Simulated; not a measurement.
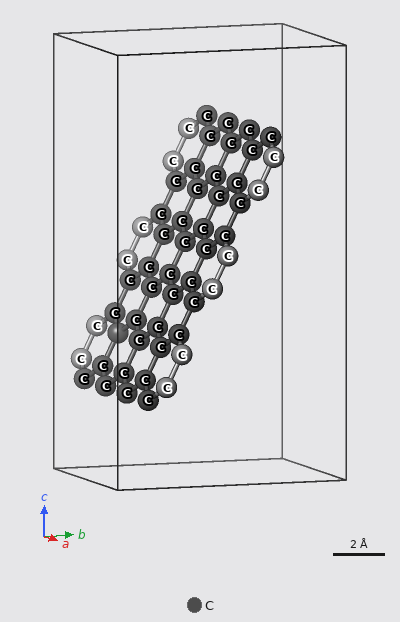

**Figure 1.** The starting structure (ball-and-stick view of the 3 × 1 repeat of the cell, with the vacuum cut short, seen slightly off an axis; neighbours outside the cell are drawn fainter). An atom can appear more than once, as a periodic image. Near neighbours in the periodic cell (some may lie outside the picture): C has 2 C at 1.42 Å; C has 3 C at 1.42 Å.

## Run report: C, geometry relaxation (part 1 of 3)

- system: C (slab, 12 atoms in the cell)
- method: DFT PBE, scalar-relativistic, plane waves, PAW, no spin polarisation

The structure derives from a Materials Project entry. It belongs to a series of runs on one base structure; here: (1 0 2) slab, atoms relaxed.

### Log
```
Engine: dft, x86_64-unknown-linux-gnu
Pseudopotentials: kind: paw
Pseudopotential: C, paw, valence charge 4, recommended cutoff 420 eV (normal), C.paw
Functional definition: PBE
  parameter kappa = 0.804
  parameter beta = 0.06672455060314922
  exchange = pbe_x(kappa = kappa, mu = beta*pi^2/3)
  correlation = pbe_c(beta = beta)
Crystal: 12 atoms, lattice volume = 592.066 Å³
Basis set: ecut = 420 eV, 11471 PW (Γ), exchange–correlation on 36×128×360 points (8 copies of the dense FFT grid, shifted against one another)
Bands: 36, of which v1, the nominal top of the filled ones, is band 24 counted from 1 (23 counted from 0)
Symmetry: 2 space group operations
k-points: 24 of 56 (time reversal used)
Non-local potential: C, projectors of the file, l = 0: 2, l = 1: 2, l = 2: 1
PAW form: soft (Blöchl's): semilocal exchange-correlation on the pseudo side does not see the compensation charge
PAW one-centre angular grid: C, 110 points (default); XC on 64 Gauss nodes
Initial density: superposition of atomic densities (neutral atoms: chi_scale 0, normalization atom), corrected by the library's trained network
Initial wavefunctions: pseudopotential atomic-orbital guess
Functional: x = pbe(κ = 0.804, μ = 0.2195149727645171), c = pbe(β = 0.06672455060314922)
SCF iter   1: F=—  HF=-3004.802617 eV  |F-HF|=—  |Δ(HF+E_count)|=         —  Δρ=1.09e-2  dr2=8.26e-1  ethr=1.77e-3  p=0.000 e·Å  D=1.04e-11 V/Å  ΔV_dip=-0.00 eV  dr2_dipole=3.03e-7  V_vac-E_F(+/−)=6.54/6.54 eV  ⟨swp⟩=13.8  Hψ=6666  notcnv=0  defer=80
efield: sawtooth ramp at fractional position 0.9800 (placed from the atoms, in the widest stretch of the axis that holds none; the zero of the levels goes with the place), width 0.0400; the density the first Hamiltonian is built on has a dipole p = 0.000 e·Å; the dipole correction subtracts the counter field D = 1.04e-11 V/Å, which shifts the + side's vacuum level by -0.00 eV against the − side's; the planar-averaged density in the ramp window peaks in size at 3.7e-5 e/Å³
preconditioner: auto → LDOS  [insulator: Δε(μ)=0.098 eV  Ē_g=13.403 eV  σ=0.100 eV  W_gap=0.51  n_scr=58 (ndim 8)  ℏωp=10.6 eV  f_vac=0.743  D(μ)=6.94/eV (n_scr^D=42)  ε∞_Penn≈1.6  β→1.0]
SCF iter   2: F=—  HF=-3004.694039 eV  |F-HF|=—  |Δ(HF+E_count)|=   1.09e-1  Δρ=7.07e-3  dr2=5.29e-1  ethr=1.72e-3  p=0.000 e·Å  D=2.63e-5 V/Å  ΔV_dip=-0.00 eV  dr2_dipole=3.38e-5  V_vac-E_F(+/−)=6.22/6.22 eV  ⟨swp⟩=3.4  Hψ=1661  notcnv=0  defer=149
SCF iter   3: F=—  HF=-3004.644145 eV  |F-HF|=—  |Δ(HF+E_count)|=   4.99e-2  Δρ=5.45e-3  dr2=2.53e-1  ethr=1.10e-3  p=-0.000 e·Å  D=-2.89e-5 V/Å  ΔV_dip=0.00 eV  dr2_dipole=7.86e-6  V_vac-E_F(+/−)=6.06/6.06 eV  ⟨swp⟩=2.7  Hψ=1221  notcnv=0  defer=149
SCF iter   4: F=—  HF=-3004.628897 eV  |F-HF|=—  |Δ(HF+E_count)|=   1.52e-2  Δρ=3.51e-3  dr2=1.40e-1  ethr=5.26e-4  p=0.000 e·Å  D=3.36e-6 V/Å  ΔV_dip=-0.00 eV  dr2_dipole=1.95e-5  V_vac-E_F(+/−)=5.86/5.86 eV  ⟨swp⟩=2.5  Hψ=1198  notcnv=0  defer=149
SCF iter   5: F=—  HF=-3004.611370 eV  |F-HF|=—  |Δ(HF+E_count)|=   1.75e-2  Δρ=2.00e-3  dr2=3.96e-2  ethr=2.92e-4  p=-0.000 e·Å  D=-2.28e-5 V/Å  ΔV_dip=0.00 eV  dr2_dipole=2.27e-5  V_vac-E_F(+/−)=5.77/5.77 eV  ⟨swp⟩=2.4  Hψ=1399  notcnv=0  defer=144
SCF iter   6: F=—  HF=-3004.605335 eV  |F-HF|=—  |Δ(HF+E_count)|=   6.04e-3  Δρ=8.19e-4  dr2=7.05e-3  ethr=8.25e-5  p=0.000 e·Å  D=8.69e-6 V/Å  ΔV_dip=-0.00 eV  dr2_dipole=2.25e-6  V_vac-E_F(+/−)=5.77/5.77 eV  ⟨swp⟩=2.3  Hψ=1317  notcnv=0  defer=146
SCF iter   7: F=—  HF=-3004.605453 eV  |F-HF|=—  |Δ(HF+E_count)|=   1.18e-4  Δρ=4.12e-4  dr2=3.45e-3  ethr=1.47e-5  p=0.000 e·Å  D=1.77e-6 V/Å  ΔV_dip=-0.00 eV  dr2_dipole=9.01e-6  V_vac-E_F(+/−)=5.86/5.86 eV  ⟨swp⟩=2.1  Hψ=1289  notcnv=0  defer=146
SCF iter   8: F=—  HF=-3004.605274 eV  |F-HF|=—  |Δ(HF+E_count)|=   1.79e-4  Δρ=1.73e-4  dr2=2.23e-4  ethr=7.19e-6  p=-0.000 e·Å  D=-2.42e-6 V/Å  ΔV_dip=0.00 eV  dr2_dipole=6.76e-8  V_vac-E_F(+/−)=5.89/5.89 eV  ⟨swp⟩=2.8  Hψ=1220  notcnv=0  defer=146
SCF iter   9: F=—  HF=-3004.605326 eV  |F-HF|=—  |Δ(HF+E_count)|=   5.19e-5  Δρ=7.54e-5  dr2=6.17e-5  ethr=4.65e-7  p=0.000 e·Å  D=3.66e-7 V/Å  ΔV_dip=-0.00 eV  dr2_dipole=2.27e-8  V_vac-E_F(+/−)=5.92/5.92 eV  ⟨swp⟩=2.9  Hψ=1330  notcnv=0  defer=146
iter 10 did not close the SCF: its close was put off until two iterations running show no level that it waits for move by more than its bar (scf_convergence_deferred on its scf_iter line)
SCF iter  10: F=-3004.605324 eV  HF=-3004.605326 eV  |F-HF|=1.67e-6  |Δ(HF+E_count)|=   6.25e-7  Δρ=2.68e-5  dr2=7.74e-6  ethr=2.08e-8  p=0.000 e·Å  D=1.41e-6 V/Å  ΔV_dip=-0.00 eV  dr2_dipole=5.56e-9  V_vac-E_F(+/−)=5.92/5.92 eV  ⟨swp⟩=28.4  Hψ=9774  notcnv=0
iter 11 did not close the SCF: its close was put off until two iterations running show no level that it waits for move by more than its bar (scf_convergence_deferred on its scf_iter line)
SCF iter  11: F=-3004.605329 eV  HF=-3004.605327 eV  |F-HF|=1.75e-6  |Δ(HF+E_count)|=   1.43e-6  Δρ=9.97e-6  dr2=5.14e-7  ethr=1.61e-8  p=0.000 e·Å  D=2.49e-6 V/Å  ΔV_dip=-0.00 eV  dr2_dipole=1.63e-9  V_vac-E_F(+/−)=5.92/5.92 eV  ⟨swp⟩=13.6  Hψ=7232  notcnv=0
SCF iter  12: F=-3004.605329 eV  HF=-3004.605328 eV  |F-HF|=7.26e-7  |Δ(HF+E_count)|=   1.17e-6  Δρ=5.88e-6  dr2=1.96e-7  ethr=1.07e-9  p=0.000 e·Å  D=2.69e-6 V/Å  ΔV_dip=-0.00 eV  dr2_dipole=8.93e-9  V_vac-E_F(+/−)=5.92/5.92 eV  ⟨swp⟩=13.1  Hψ=6514  notcnv=0
SCF 1 converged in 12 iterations: F = -3004.605329 eV  dr2 = 1.96e-7
  greatest PAW one-centre occupation: 0.699 electrons in one spin orbital (limit 2), on the C atom at site 11 (counted from 0), in its partial waves of l = 0
relax step   1: F+E_penalty+E_count = -3004.60532884 eV  Δ(F+E_penalty+E_count) = +0.000e0 eV  max|allowed force component| = 2.355e0 eV/Å  Δτ_max = 0.0000 Å  (12 SCF iters, dr2 threshold 1.00e-5 eV, accepted)
Initial density: handed on by an earlier stage of this run
Initial wavefunctions: those handed on with the density
iter 1 solved again at ethr=1.04e-4 eV; its pass at ethr=3.10e-3 eV (dr2=4.99e-2 eV) is discarded
SCF iter   1: F=—  HF=-3004.729528 eV  |F-HF|=—  |Δ(HF+E_count)|=         —  Δρ=2.45e-3  dr2=5.15e-2  ethr=1.04e-4  p=0.000 e·Å  D=2.69e-6 V/Å  ΔV_dip=-0.00 eV  dr2_dipole=1.95e-9  V_vac-E_F(+/−)=5.85/5.85 eV  ⟨swp⟩=2.0  Hψ=2519  notcnv=0  defer=140
efield: sawtooth ramp at fractional position 0.9800 (handed on by an earlier solve), width 0.0400; the density the first Hamiltonian is built on has a dipole p = 0.000 e·Å; the dipole correction subtracts the counter field D = 2.69e-6 V/Å, which shifts the + side's vacuum level by -0.00 eV against the − side's; the planar-averaged density in the ramp window peaks in size at 6.3e-8 e/Å³
preconditioner: auto → LDOS  [metal: Δε(μ)=0.072 eV  Ē_g=13.428 eV  σ=0.100 eV  W_gap=0.36  n_scr=58 (ndim 8)  ℏωp=10.6 eV  f_vac=0.753  D(μ)=8.81/eV (n_scr^D=52)  β→1.0]
SCF iter   2: F=—  HF=-3004.721625 eV  |F-HF|=—  |Δ(HF+E_count)|=   7.90e-3  Δρ=1.40e-3  dr2=9.43e-3  ethr=1.04e-4  p=-0.000 e·Å  D=-1.45e-6 V/Å  ΔV_dip=0.00 eV  dr2_dipole=2.31e-6  V_vac-E_F(+/−)=5.80/5.80 eV  ⟨swp⟩=2.1  Hψ=1219  notcnv=0  defer=140
SCF iter   3: F=—  HF=-3004.719616 eV  |F-HF|=—  |Δ(HF+E_count)|=   2.01e-3  Δρ=4.49e-4  dr2=1.79e-3  ethr=1.96e-5  p=-0.000 e·Å  D=-1.17e-6 V/Å  ΔV_dip=0.00 eV  dr2_dipole=6.23e-10  V_vac-E_F(+/−)=5.80/5.80 eV  ⟨swp⟩=2.0  Hψ=1277  notcnv=0  defer=140
SCF iter   4: F=—  HF=-3004.719819 eV  |F-HF|=—  |Δ(HF+E_count)|=   2.04e-4  Δρ=2.08e-4  dr2=2.71e-4  ethr=3.74e-6  p=-0.000 e·Å  D=-2.64e-6 V/Å  ΔV_dip=0.00 eV  dr2_dipole=1.31e-7  V_vac-E_F(+/−)=5.79/5.79 eV  ⟨swp⟩=1.3  Hψ=791  notcnv=0  defer=140
SCF iter   5: F=-3004.719889 eV  HF=-3004.719863 eV  |F-HF|=2.58e-5  |Δ(HF+E_count)|=   4.38e-5  Δρ=9.84e-5  dr2=5.40e-5  ethr=2.08e-7  p=-0.000 e·Å  D=-2.89e-7 V/Å  ΔV_dip=0.00 eV  dr2_dipole=1.62e-8  V_vac-E_F(+/−)=5.78/5.78 eV  ⟨swp⟩=22.2  Hψ=9346  notcnv=0
SCF 2 converged in 5 iterations: F = -3004.719889 eV  dr2 = 5.40e-5
  greatest PAW one-centre occupation: 0.702 electrons in one spin orbital (limit 2), on the C atom at site 11 (counted from 0), in its partial waves of l = 0
relax step   2: F+E_penalty+E_count = -3004.71988900 eV  Δ(F+E_penalty+E_count) = -1.146e-1 eV  max|allowed force component| = 1.611e0 eV/Å  Δτ_max = 0.0160 Å  (5 SCF iters, dr2 threshold 1.00e-4 eV, accepted)
iter 1 solved again at ethr=2.41e-4 eV; its pass at ethr=3.10e-3 eV (dr2=1.16e-1 eV) is discarded
SCF iter   1: F=—  HF=-3004.842995 eV  |F-HF|=—  |Δ(HF+E_count)|=         —  Δρ=5.44e-3  dr2=1.15e-1  ethr=2.41e-4  p=-0.000 e·Å  D=-2.89e-7 V/Å  ΔV_dip=0.00 eV  dr2_dipole=2.80e-7  V_vac-E_F(+/−)=5.61/5.61 eV  ⟨swp⟩=1.0  Hψ=3052  notcnv=0  defer=140
efield: sawtooth ramp at fractional position 0.9800 (handed on by an earlier solve), width 0.0400; the density the first Hamiltonian is built on has a dipole p = -0.000 e·Å; the dipole correction subtracts the counter field D = -2.89e-7 V/Å, which shifts the + side's vacuum level by +0.00 eV against the − side's; the planar-averaged density in the ramp window peaks in size at 1.6e-7 e/Å³
preconditioner: auto → LDOS  [insulator: Δε(μ)=0.129 eV  Ē_g=13.448 eV  σ=0.100 eV  W_gap=0.56  n_scr=58 (ndim 8)  ℏωp=10.6 eV  f_vac=0.753  D(μ)=4.20/eV (n_scr^D=22)  ε∞_Penn≈1.6  β→1.0]
SCF iter   2: F=—  HF=-3004.810228 eV  |F-HF|=—  |Δ(HF+E_count)|=   3.28e-2  Δρ=2.18e-3  dr2=2.46e-2  ethr=2.39e-4  p=-0.000 e·Å  D=-2.61e-5 V/Å  ΔV_dip=0.00 eV  dr2_dipole=9.23e-6  V_vac-E_F(+/−)=5.50/5.50 eV  ⟨swp⟩=2.0  Hψ=1429  notcnv=0  defer=140
SCF iter   3: F=—  HF=-3004.804932 eV  |F-HF|=—  |Δ(HF+E_count)|=   5.30e-3  Δρ=1.03e-3  dr2=6.96e-3  ethr=5.13e-5  p=-0.000 e·Å  D=-2.10e-5 V/Å  ΔV_dip=0.00 eV  dr2_dipole=1.84e-8  V_vac-E_F(+/−)=5.50/5.50 eV  ⟨swp⟩=2.0  Hψ=1432  notcnv=0  defer=140
SCF iter   4: F=—  HF=-3004.804962 eV  |F-HF|=—  |Δ(HF+E_count)|=   2.97e-5  Δρ=6.34e-4  dr2=2.89e-3  ethr=1.45e-5  p=-0.000 e·Å  D=-1.69e-5 V/Å  ΔV_dip=0.00 eV  dr2_dipole=2.99e-6  V_vac-E_F(+/−)=5.47/5.47 eV  ⟨swp⟩=2.6  Hψ=1340  notcnv=0  defer=140
SCF iter   5: F=—  HF=-3004.804600 eV  |F-HF|=—  |Δ(HF+E_count)|=   3.63e-4  Δρ=3.20e-4  dr2=9.84e-4  ethr=6.02e-6  p=-0.000 e·Å  D=-1.67e-5 V/Å  ΔV_dip=0.00 eV  dr2_dipole=8.44e-7  V_vac-E_F(+/−)=5.46/5.46 eV  ⟨swp⟩=2.3  Hψ=1247  notcnv=0  defer=140
SCF iter   6: F=—  HF=-3004.804516 eV  |F-HF|=—  |Δ(HF+E_count)|=   8.38e-5  Δρ=1.78e-4  dr2=2.87e-4  ethr=2.05e-6  p=0.000 e·Å  D=8.52e-6 V/Å  ΔV_dip=-0.00 eV  dr2_dipole=6.95e-7  V_vac-E_F(+/−)=5.45/5.45 eV  ⟨swp⟩=2.2  Hψ=1243  notcnv=0  defer=140
SCF iter   7: F=—  HF=-3004.804502 eV  |F-HF|=—  |Δ(HF+E_count)|=   1.35e-5  Δρ=1.00e-4  dr2=8.22e-5  ethr=2.08e-7  p=-0.000 e·Å  D=-6.55e-7 V/Å  ΔV_dip=0.00 eV  dr2_dipole=1.12e-8  V_vac-E_F(+/−)=5.45/5.45 eV  ⟨swp⟩=22.5  Hψ=9418  notcnv=0
SCF iter   8: F=-3004.804554 eV  HF=-3004.804552 eV  |F-HF|=2.22e-6  |Δ(HF+E_count)|=   4.96e-5  Δρ=4.21e-5  dr2=2.20e-5  ethr=1.71e-7  p=0.000 e·Å  D=1.55e-6 V/Å  ΔV_dip=-0.00 eV  dr2_dipole=6.43e-8  V_vac-E_F(+/−)=5.45/5.45 eV  ⟨swp⟩=18.8  Hψ=9200  notcnv=0
SCF 3 converged in 8 iterations: F = -3004.804554 eV  dr2 = 2.20e-5
  greatest PAW one-centre occupation: 0.707 electrons in one spin orbital (limit 2), on the C atom at site 11 (counted from 0), in its partial waves of l = 0
relax step   3: F+E_penalty+E_count = -3004.80455407 eV  Δ(F+E_penalty+E_count) = -8.467e-2 eV  max|allowed force component| = 5.495e-1 eV/Å  Δτ_max = 0.0606 Å  (8 SCF iters, dr2 threshold 1.00e-4 eV, accepted)
```

Time and hardware: the PBE relaxation behind this (12 atoms in its input) took 5.7 min (wall time) on one thread of AMD EPYC 7R43 (Zen 3), with a peak memory of 0.91 GiB. The command was `dft run input.yaml --threads 1 --pin off --max-ram 2560MiB --backend cpu --events-out ev --progress --plain --runs-dir out`. The host was shared with other jobs. The program was a development build.
